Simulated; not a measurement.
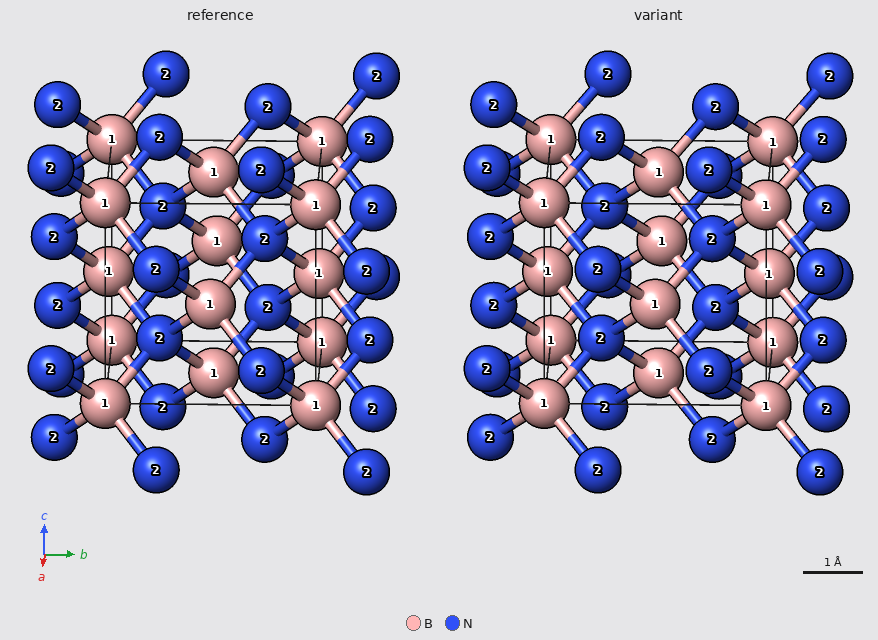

Left: solid BN (built on the measured structure type) at its r2SCAN-relaxed geometry. Right: the same structure after one change, at the same scale. Style: ball-and-stick. Shown: the conventional cell (4 times the calculation's cell), from a free direction. Lengths and directions refer to the drawn axes.

Computed with DFT, PBE, plane waves, PAW. Set-up: plane-wave cutoff 420 eV; k-point mesh 12 × 12 × 12; occupations fermi dirac; smearing width 0.02 eV; no spin polarisation.

**Which change leads from the left to the right?**

The cell is strained by +5.4 % along b and none across it (volume +5.4 %). The atoms were relaxed with r2SCAN under that strain, and this is a single point on that geometry.

**What does the change do?**

It costs 32.4 meV per atom. Pressure: 4.7 GPa before, −14.0 GPa after. The principal stresses (compression positive) are −36.2 GPa along b and −2.8 GPa across it. All forces vanish by symmetry. Some distances before and after: B–N 1.563 → 1.592 Å. The space group (tolerance 0.01 Å) goes from F-43m (No. 216) to I-4m2 (No. 119).

Run times: of two timed runs behind this (PBE single point; inputs of 2 atoms), the shorter took 0.92 s of wall time and the longer 1.5 s, on 4 threads of Arm Neoverse N1. The hosts were shared, so the times are rough. The program was a development build.
